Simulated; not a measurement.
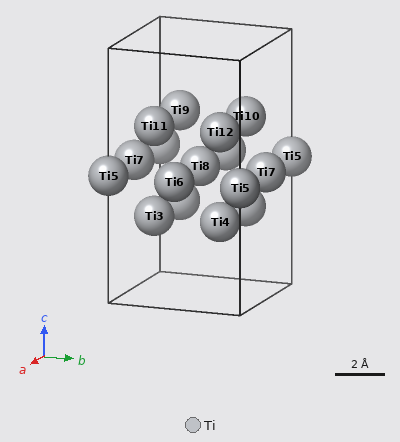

Figure 1. The structure (spheres-only view of the cell of the calculation, with the vacuum cut short, seen slightly off an axis; atoms are numbered from 1 in the order of the input).

## Mending a single-point calculation on Ti

System: Ti (slab, 12 atoms in the cell).
Method of run A: DFT, PBE, plane waves, PAW, PAW set soft_1.

The structure derives from an entry of the Crystallography Open Database. Text and figures count atoms from 1; the logs count them from 0 in places.

Input file, run A:
```yaml
crystal:
  lattice:
    - [5.8150893847, 0.0, 0.0]
    - [0.0, 5.8150893847, 0.0]
    - [0.0, 0.0, 19.3059825527]
  atoms:
    - { symbol: Ti, position: [0.25, 0.25, 0.207189662] }
    - { symbol: Ti, position: [0.25, 0.75, 0.207189662] }
    - { symbol: Ti, position: [0.75, 0.25, 0.207189662] }
    - { symbol: Ti, position: [0.75, 0.75, 0.207189662] }
    - { symbol: Ti, position: [0.0, 0.0, 0.3057583567] }
    - { symbol: Ti, position: [0.0, 0.5, 0.3057583567] }
    - { symbol: Ti, position: [0.5, 0.0, 0.3057583567] }
    - { symbol: Ti, position: [0.5, 0.5, 0.3057583567] }
    - { symbol: Ti, position: [0.25, 0.25, 0.4043297217] }
    - { symbol: Ti, position: [0.25, 0.75, 0.4043297217] }
    - { symbol: Ti, position: [0.75, 0.25, 0.4043297217] }
    - { symbol: Ti, position: [0.75, 0.75, 0.4043297217] }
basis:
  ecutwfc: 420
kpoints:
  mp_grid: { grid: [5, 5, 1] }
hamiltonian:
  xc: pbe
  pseudopotentials: { kind: paw, paw: { folder: soft_1 } }
scf:
  occupations: { method: fermi_dirac, width: 0.3 }
  n_extra_bands: 0
  max_iter: 60
output:
  forces: true
  eigenvalues: true
efield:
  axis: 3
  dipole_correction: true
  ramp_width: 0.04
```

Command:
```bash
dft run input.yaml --threads 4 --pin off --max-ram 12288MiB --backend cpu --events-out ev --progress --plain --runs-dir out
```

Hardware: 4 threads of Arm Neoverse V2, 24 GiB of memory available, shared host.

Output (run A):
```
Error: inconsistent input (scf.n_extra_bands, scf.occupations.method): n_bands = 72 leaves no empty band above the 72 bands per channel that the deck's 144 electrons occupy, and the occupations search for the Fermi level (a smearing at a finite width, or tetrahedra): a level found among occupied bands alone can fill a metal as an insulator; raise scf.n_extra_bands until at least 73 bands are solved (omitted, it auto-derives to 101) (see scf.n_extra_bands in the input reference)
```

What should be changed in this input?

The input was spoiled on purpose: too few bands (`scf.n_extra_bands` and `scf.occupations`). Smearing needs empty bands above the Fermi level. The program refused the input: “inconsistent input (scf.n_extra_bands, scf.occupations.method): n_bands = 72 leaves no empty band above the 72 bands per channel that the deck's 144 electrons occupy, and the occupations search for the Fermi level (a smearing at a finite width, or tetrahedra): a level found among occupied bands alone can fill a metal as an insulator …”

A run of the same system that converges differs from this input as follows (lines with − go, lines with + come):
```diff
-  occupations: { method: fermi_dirac, width: 0.3 }
-  n_extra_bands: 0
-  max_iter: 60
+  occupations: { method: gaussian, width: 0.1 }
```

Output, shortened to warnings, some set-up lines, iterations and results (run B):
```
Basis set: ecut = 420 eV, 12829 PW (Γ), exchange–correlation on 80×80×270 points (8 copies of the dense FFT grid, shifted against one another)
Symmetry: 32 space group operations
k-points: 6 of 25
Initial density: superposition of atomic densities (neutral atoms: chi_scale 0, normalization atom)
[...]
SCF iter   1: F=—  HF=-30006.683371 eV  |F-HF|=—  |Δ(HF+E_count)|=         —  Δρ=6.43e-2  dr2=1.73e2  ethr=3.10e-3  p=-0.000 e·Å  D=-1.51e-7 V/Å  ΔV_dip=0.00 eV  …
SCF iter   2: F=—  HF=-30078.269953 eV  |F-HF|=—  |Δ(HF+E_count)|=    7.16e1  Δρ=1.12e-1  dr2=2.13e3  ethr=3.10e-3  p=0.009 e·Å  D=2.52e-3 V/Å  ΔV_dip=-0.05 eV  …
SCF iter   3: F=—  HF=-29991.772353 eV  |F-HF|=—  |Δ(HF+E_count)|=    8.65e1  Δρ=2.21e-2  dr2=2.11e1  ethr=3.10e-3  p=0.001 e·Å  D=3.92e-4 V/Å  ΔV_dip=-0.01 eV  …
SCF iter   4: F=—  HF=-29989.905205 eV  |F-HF|=—  |Δ(HF+E_count)|=    1.87e0  Δρ=1.15e-2  dr2=6.90e0  ethr=3.10e-3  p=-0.029 e·Å  D=-8.18e-3 V/Å  ΔV_dip=0.16 eV  …
SCF iter   5: F=—  HF=-29989.451012 eV  |F-HF|=—  |Δ(HF+E_count)|=   4.54e-1  Δρ=6.91e-3  dr2=2.50e0  ethr=3.10e-3  p=-0.028 e·Å  D=-7.86e-3 V/Å  ΔV_dip=0.15 eV  …
[... 7 lines ...]
SCF iter  13: F=—  HF=-29988.515060 eV  |F-HF|=—  |Δ(HF+E_count)|=   3.21e-4  Δρ=3.92e-5  dr2=1.17e-5  ethr=5.30e-8  p=-0.000 e·Å  D=-1.25e-5 V/Å  ΔV_dip=0.00 eV  …
SCF iter  14: F=—  HF=-29988.515069 eV  |F-HF|=—  |Δ(HF+E_count)|=   8.07e-6  Δρ=1.35e-5  dr2=2.78e-6  ethr=8.15e-9  p=-0.000 e·Å  D=-3.73e-6 V/Å  ΔV_dip=0.00 eV  …
SCF iter  15: F=—  HF=-29988.515069 eV  |F-HF|=—  |Δ(HF+E_count)|=   4.25e-7  Δρ=5.92e-6  dr2=2.36e-7  ethr=1.93e-9  p=-0.000 e·Å  D=-1.14e-6 V/Å  ΔV_dip=0.00 eV  …
SCF iter  16: F=-29988.515069 eV  HF=-29988.515069 eV  |F-HF|=2.48e-8  |Δ(HF+E_count)|=   1.95e-7  Δρ=2.02e-6  dr2=4.46e-8  ethr=6.94e-11  p=-0.000 e·Å  D=-8.45e-7 V/Å  …
SCF 1 converged in 16 iterations: F = -29988.515069 eV  dr2 = 4.46e-8
SCF converged after 16 iterations
Free energy (F): -29988.515069 eV
Harris-Foulkes:  -29988.515069 eV  (|F-HF|=2.48e-8)
Internal energy: -29988.366993 eV  (E = F + TS)
E sigma→0 (E₀):  -29988.441031 eV
Entropy (-TS):   -0.148076 eV (-12.340 meV/atom)
Fermi energy:    1.673719 eV
Dipole field:    D = -0.000003 V/Å  (p = -0.000011 e·Å, saw-weighted, corrected)
Work function:   Φ+ = 3.9320 eV   Φ− = 3.9320 eV
Levels:          The Fermi level and band energies are counted from a zero that moves with the ramp; work functions are not
--- Per-component energies (eV) ---
  E_band       = -3548.001827
  E_kinetic    = 3372.369647
  E_local      = -101094.911016  (includes V_loc(G=0)·N_el)
  E_nonlocal   = 731.880461
  E_hartree    = 48634.923955
  E_xc         = -1385.852748
  E_vxc        = -1734.449307  (∫ρ·V_xc dr)
  E_paw        = -12509.551809  (= ΣΔE_a)
  E_vpaw       = -2092.794146  (= ΣTr[D̂ρ^β])
  E_aug_tail   = -0.000937  (compensation charges beyond the density's cutoff)
  E_efield     = 0.000000  (sawtooth field / dipole correction)
  E_vefield    = -0.000000  (∫n·V_field dr)
  E_ewald      = 32262.775454
  E_smearing   = -0.148076  (= −TS)
  E_closure    = -0.000000  (closes the sum)
  Σ components = -29988.515069   (vs F -29988.515069, Δ=0.00e0)
--- Forces (eV/Å), atoms counted from 1 ---
  atom   1  Ti     0.00000000     0.00000000     0.00503836
  atom   2  Ti     0.00000000     0.00000000     0.00503836
  atom   3  Ti    -0.00000000     0.00000000     0.00503836
  atom   4  Ti    -0.00000000     0.00000000     0.00503836
  atom   5  Ti    -0.00000000     0.00000000     0.00024690
  atom   6  Ti    -0.00000000     0.00000000     0.00024690
  atom   7  Ti    -0.00000000     0.00000000     0.00024690
  atom   8  Ti    -0.00000000     0.00000000     0.00024690
  atom   9  Ti     0.00000000    -0.00000000    -0.00528424
  atom  10  Ti     0.00000000     0.00000000    -0.00528424
  atom  11  Ti     0.00000000    -0.00000000    -0.00528424
  atom  12  Ti     0.00000000     0.00000000    -0.00528424
  max |Σ_I F_I| component: 4.09e-6 eV/Å
```

The two runs side by side:

| quantity | run A | run B |
| --- | --- | --- |
| outcome | refused | converged |
| free energy per atom (eV) | – | −2499.0429 |
| gap on the mesh (eV) | – | 0.00 |
| work function (eV) | – | 3.93 |
| largest force (eV/Å) | – | 0.005 |
| SCF iterations | – | 16 |
| irreducible k-points | – | 6 |
| plane waves at Γ | – | 12829 |
